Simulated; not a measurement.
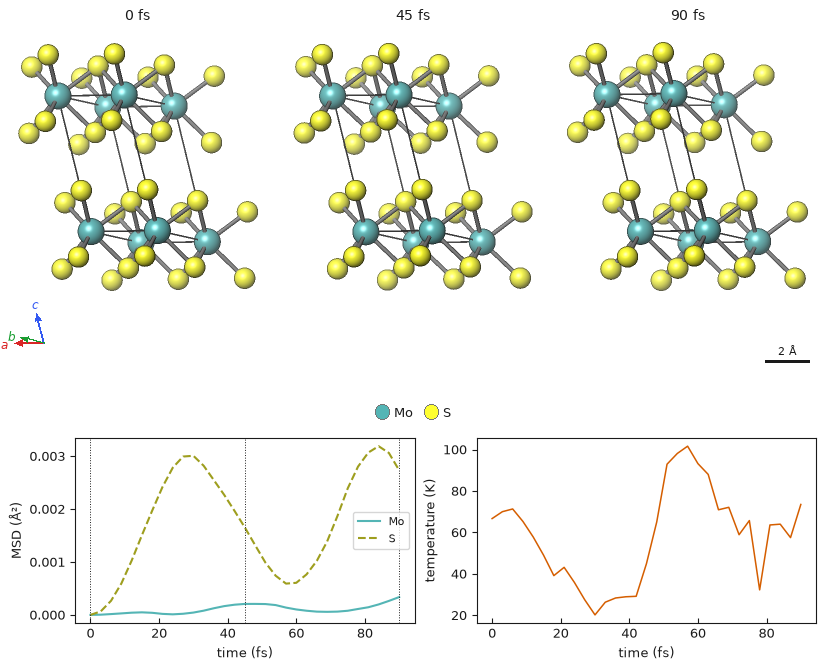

A Born-Oppenheimer molecular dynamics run of a 3-atom cell of MoS2 (built on the measured structure type), 90 fs long. Frames and the history of the run. A ball-and-stick model of the reduced simulation cell, seen from a free direction. Bonds to atoms that aren't drawn are left out. Lengths and directions refer to the drawn axes.

The calculation used an electronic-structure code, DFT, r2SCAN, plane waves, PAW. Set-up: plane-wave cutoff 500 eV; k-point mesh 6 × 6 × 6; Fermi-Dirac smearing 0.02 eV; Langevin thermostat and barostat (NPT); set temperature 100 K; time step 3 fs.

Input
```yaml
crystal:
  lattice:
    - [1.5875903435, 0.9165957122, 6.193928007]
    - [-1.5875903435, 0.9165957122, 6.193928007]
    - [0.0, -1.8331914244, 6.193928007]
  atoms:
    - { symbol: Mo, position: [9.65174e-05, 9.65174e-05, 9.65174e-05] }
    - { symbol: S, position: [0.2497906771, 0.2497906771, 0.2497906771] }
    - { symbol: S, position: [0.4171128055, 0.4171128055, 0.4171128055] }
kpoints:
  mp_grid: { grid: [6, 6, 6] }
hamiltonian:
  xc: r2scan
scf:
  occupations: { method: fermi_dirac, width: 0.02 }
md:
  ensemble: npt_langevin
  temperature: 100
  timestep: 3.0
  n_steps: 30
  initial_velocities: maxwell_boltzmann
  seed: 4474
```

Run as
```bash
dft run input.yaml --threads 4 --pin off --max-ram 3686MiB --backend cpu --events-out ev --progress --plain --runs-dir out
```

Describe the run.

Answer. Root-mean-square distances from the starting positions over the second half, with the common drift of all atoms taken out: S 0.04 Å, Mo 0.01 Å. The run lasts only 90 fs, too short to tell vibration from diffusion. The mean temperature in the second half is 71 K (standard deviation 19 K). The potential energy still changes at the end, so equilibrium isn't shown. The potential energy in the second half lies on average 5.0 meV per atom above the first frame. The mean pressure there is 0.9 GPa. The volume ends +2.6 % from the start. The conserved quantity stays between −0.031 and 0.053 meV per atom of its start. A straight-line fit has a slope that amounts to −0.015 meV per atom over 90 fs (0.2 % of the mean kinetic energy), and the ripple about it is 0.7 % of the kinetic energy's fluctuation. With a drift under 2 % and a ripple under 7 %, the integration is accurate.

Run time: the r2SCAN dynamics run behind this (3 atoms in its input) needed 5.3 min on 4 threads of Arm Neoverse N1, with a peak memory of 0.7 GiB. The host was shared with other jobs. The program was a development build.
